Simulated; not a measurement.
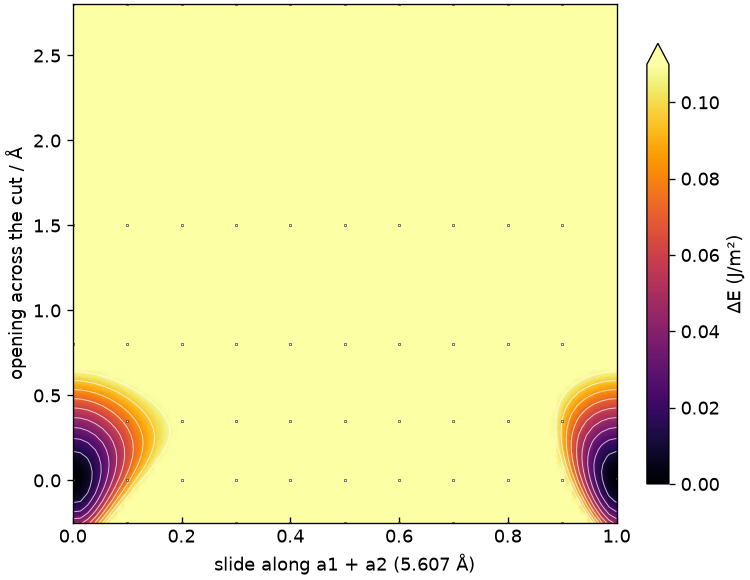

SnO₂ (R-3m, No. 166; 9 atoms in the cell). Rigid slide and opening across a plane, one cut a cell; the plane is (0 0 1) of the conventional cell, and the faces at the cut hold O and O. Coordinates scanned: (1) slide along a1 + a2 (5.607 Å); (2) opening across the cut. Nothing is relaxed (rigid halves). Grid: 10 × 6 points. Points are written as (first, second). Energies are in J/m², from the lowest grid point. These are results of DFT PBE+D3(BJ), scalar-relativistic, plane waves, PAW, not measurements. Settings: cutoff 520 eV, k-mesh 9×9×2 in the order of the run's cell vectors, gaussian smearing 0.05 eV, no spin polarisation.

Drawn: a smooth colour map with a few white contour lines, dots at the grid points, one colour for all values above the top of the scale. Between grid points the surface is interpolated.

### Estimate the position of the minimum and the force constants in these coordinates.

The interpolated minimum is at slide along a1 + a2 (5.607 Å) ≈ 0.00, opening across the cut ≈ 0.00 Å. The curvatures there are about 13 eV and 0.6 eV/Å², with a cross term of about 0 eV/Å (per cell of 9.08 Å²). Round the minimum the two coordinates are nearly uncoupled.

PAW datasets: the set soft_1.

Cost: the run behind this (9 atoms in its input) needed 15 min of wall time on 2 threads of Arm Neoverse V1. Command: `dft run input.yaml --threads 2 --pin off --max-ram 4096MiB --backend cpu --events-out ev --progress --plain --runs-dir out`. The host was shared, and the program was a development build.
